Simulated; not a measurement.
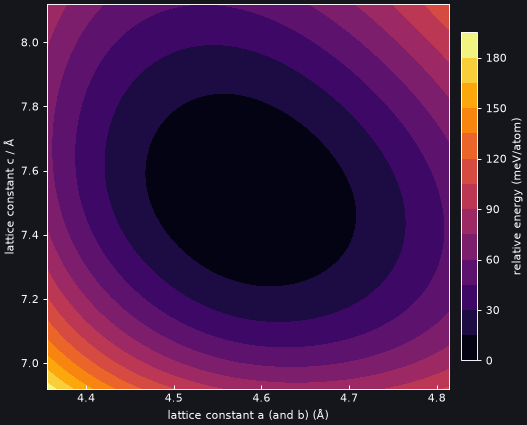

CdTe (P6_3mc, No. 186; 4 atoms in the cell). The energy is mapped over the lattice constants a and c of the conventional cell. First axis: lattice constant a (and b). Second axis: lattice constant c. Nothing is relaxed (fractional coordinates fixed). Grid: 5 × 5 points. Points are written as (first, second). Energies are in meV/atom, from the lowest grid point. Level of theory: DFT PBEsol, scalar-relativistic, plane waves, PAW. Settings: cutoff 420 eV, k-mesh 9×9×4 in the order of the run's cell vectors, gaussian smearing 0.05 eV, no spin polarisation.

Drawn: filled contours. Between grid points the surface is interpolated.

The lowest grid point is at (4.585 Å, 7.52 Å). No other kind of well shows on this grid. The highest grid point, (4.356 Å, 6.92 Å), lies 188 meV/atom above the lowest. Round the minimum the valley is somewhat tilted: raising lattice constant a (and b) shifts the best value of lattice constant c downwards (coupling k₁₂/√(k₁₁k₂₂) about 0.2).

The level of theory is changed to the program, DFT PBE, scalar-relativistic, plane waves, PAW; with it change the cell, relaxed at the new level (first cell vector 4.676 Å, before 4.585 Å); the new grid has 5 × 5 points, laid about the new relaxed structure.

How does the landscape change?

Answer. The minimum (interpolated where it lies between grid points) moves from (4.585 Å, 7.52 Å) to (4.676 Å, 7.669 Å). The curvature at the minimum changes from about 8.7 to 7.5 eV/Å² along lattice constant a (and b) and from about 1.4 to 1.2 eV/Å² along lattice constant c (per cell).

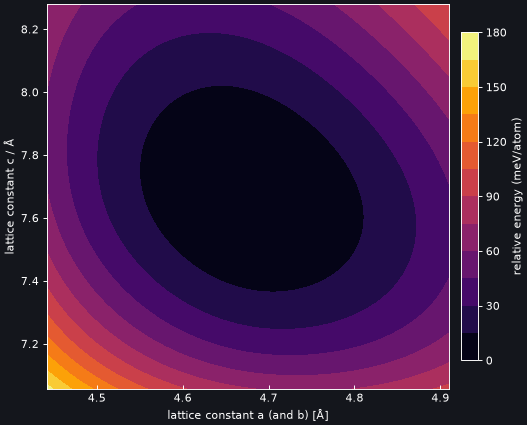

The map after the change, on a colour scale of its own. The picture shows filled contours. Between grid points the surface is interpolated.

PAW datasets: the set soft_1.

Of two timed runs behind this (inputs of 4 atoms), the shorter needed 16 min of wall time and the longer 17 min, on one thread of Arm Neoverse N1. Launch command: `dft run input.yaml --threads 1 --pin off --max-ram 2048MiB --backend cpu --events-out ev --progress --plain --runs-dir out`. The hosts were shared, and the program was a development build.
